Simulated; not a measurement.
System: TiPd₃, space group Pm-3m (No. 221).

The given structure:
```yaml
crystal:
  lattice:
    - [3.82000, 0.00000, 0.00000]
    - [0.00000, 3.82000, 0.00000]
    - [0.00000, 0.00000, 3.82000]
  atoms:
    - { symbol: Ti, position: [0.00000, 0.00000, 0.00000] }
    - { symbol: Pd, position: [0.00000, 0.50000, 0.50000] }
    - { symbol: Pd, position: [0.50000, 0.00000, 0.50000] }
    - { symbol: Pd, position: [0.50000, 0.50000, 0.00000] }
```

Computed with an electronic-structure code: periodic Kohn-Sham DFT of a crystal at fixed atoms, scaled to the stated factor times the given cell; pressure positive in compression. Level: LDA.

| setting | value |
| --- | --- |
| method | frozen-core PAW |
| relativity | scalar |
| k mesh | 11×11×11 |
| occupations | Fermi–Dirac |
| smearing width | 0.05 eV |
| wave cutoff | 420 eV |
| PAW set | soft_2 |

V(given) is 13.94 Å³/atom.

Predict the pressure and largest field gradient Vzz against V/V(given). The V/V(given) takes the values 0.94, 0.98, 1.01, 1.04.

The pressure falls from 19.5 GPa at V/V(given) 0.94 to −6.2 GPa at 1.04, and changes sign near 1.01. The largest field gradient Vzz rises from −8.790 1e21 V/m² at V/V(given) 0.94 to −7.807 1e21 V/m² at 1.04.

```json
{"V/V(given)": "0.94", "pressure (GPa)": "19.5", "largest field gradient Vzz (1e21 V/m²)": "-8.790"}
{"V/V(given)": "0.98", "pressure (GPa)": "7.4", "largest field gradient Vzz (1e21 V/m²)": "-8.366"}
{"V/V(given)": "1.01", "pressure (GPa)": "0.0", "largest field gradient Vzz (1e21 V/m²)": "-8.076"}
{"V/V(given)": "1.04", "pressure (GPa)": "-6.2", "largest field gradient Vzz (1e21 V/m²)": "-7.807"}
```

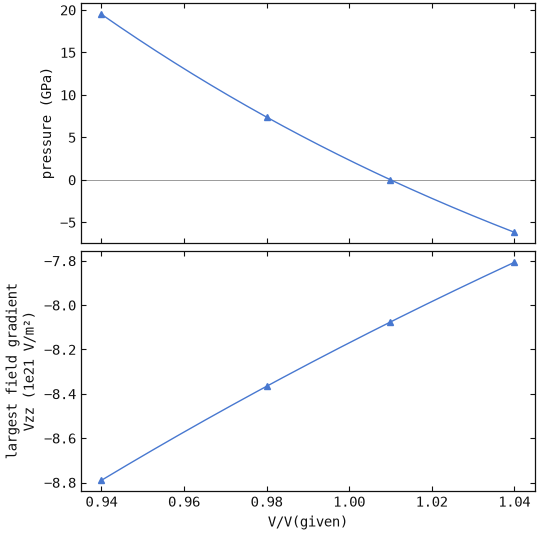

Limits of the calculation: PAW files made with PBE; field gradient without spin-orbit coupling on heavy atoms; no gap: field gradients move with the k mesh.

Cost: 4 timed runs behind this (inputs of 4 atoms) needed 3.7 to 4.9 s of wall time each, on one thread of Intel Xeon 6975P-C (Granite Rapids). Launch command: `dft run input.yaml --threads 1 --pin off --max-ram 4096MiB --backend cpu --events-out ev --progress --plain --runs-dir out`. The hosts were shared, and the program was a development build.
